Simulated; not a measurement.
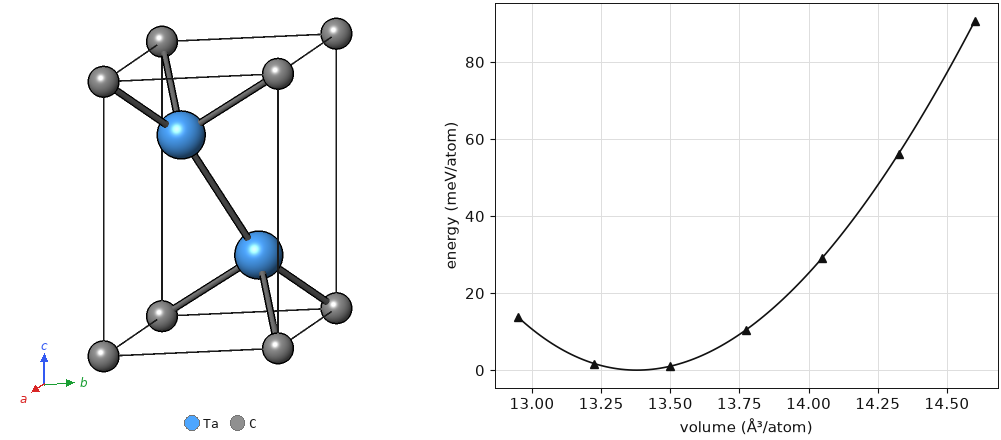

Plotted: energy against volume for Ta₂C, space group P-3m1 (No. 164). The conventional cell is drawn beside the plot.

Starting cell:
```yaml
crystal:
  lattice:
    - [3.10590, 0.00000, 0.00000]
    - [-1.55295, 2.68979, 0.00000]
    - [0.00000, 0.00000, 4.94640]
  atoms:
    - { symbol: Ta, position: [0.66667, 0.33333, 0.74799] }
    - { symbol: Ta, position: [0.33333, 0.66667, 0.25201] }
    - { symbol: C, position: [0.00000, 0.00000, 0.00000] }
```

Computed with an electronic-structure code: plane-wave DFT, no spin polarisation; energies at scaled volumes of the given cell, shape and fractions fixed, counted from the fit's minimum, third-order Birch-Murnaghan fit. Level: LDA.

k mesh 10×10×6; occupations Fermi–Dirac; smearing width 0.05 eV; potentials built-in PAW; wave cutoff 420 eV; density cutoff 1680 eV.

This calculation gives: equilibrium volume 13.38 Å³/atom and bulk modulus 302 GPa.

Now C is replaced by N on all its sites, which gives Ta₂N in the same structure. What happens?

The equilibrium volume falls from 13.38 to 12.94 Å³/atom (−3.3 %) and the bulk modulus rises from 302 to 317 GPa (+5.0 %).

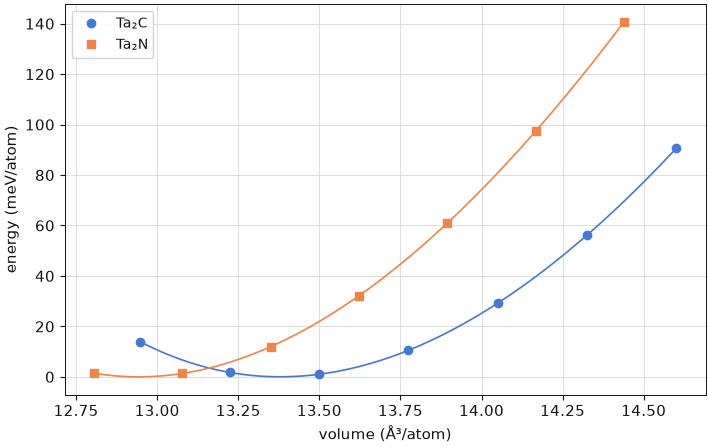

The two results together.

For both, limits of the calculation: the atomic fractions, and in a volume scan the shape, are frozen while scaling, which makes layered, chain and framework solids too stiff.

V0 and the bulk modulus come from third-order Birch–Murnaghan fits.

Run times: of two timed runs behind this (LDA equation of state; inputs of 3 atoms), the shorter took 4.4 s of wall time and the longer 21 s, on 1 to 2 threads of AMD EPYC 9R45 (Zen 5) or Intel Xeon at 2.3 GHz. The hosts were shared with other jobs. The program was a development build.
